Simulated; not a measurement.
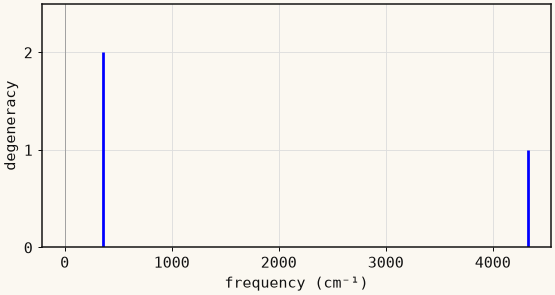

The plot gives the computed zone-centre optical phonon frequencies (the three acoustic modes are left out) for H, space group I4/mmm (No. 139).

Cell as given: a = 2.255 Å, b = 2.255 Å, c = 2.255 Å, α = 120.04°, β = 120.04°, γ = 89.93°; 2 atoms.

Calculation: infrared-active and silent optical phonons at the zone centre of an insulator with atoms at rest in the given cell, intensity summed over the level, zero macroscopic field, imaginary frequencies are negative; PAW. Level: PBE, no spin polarisation.

```
    setting   value
wave cutoff  420 eV
     k mesh   8×8×8
occupations   fixed
   pressure  22 GPa
```

This calculation gives: highest mode 4331.1 cm⁻¹ and lowest optical mode 359.1 cm⁻¹.

Now the cell is compressed by 12.0 % in volume, to 3.57 Å³/atom, with shape and atoms relaxed (pressure 32 GPa against 22). How do these quantities change?

The highest mode hardly changes (4331.1 and 4325.8 cm⁻¹) and the lowest optical mode rises from 359.1 to 395.8 cm⁻¹ (+10 %). The shift of the highest mode amounts to a Grüneisen parameter of −0.01.

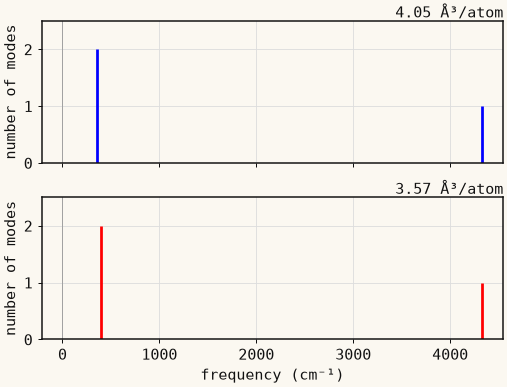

The two results together.

For 4.05 Å³/atom, limits of the calculation: coarse k mesh; weakly bound, no dispersion correction.

For 3.57 Å³/atom, limits of the calculation: coarse k mesh; response not fully shown to be converged on the k mesh; weakly bound, no dispersion correction.

Timing: of two timed runs behind this (PBE phonon), the shorter took 13 s of wall time and the longer 24 s, on one thread (processor not recorded). The program was a development build.
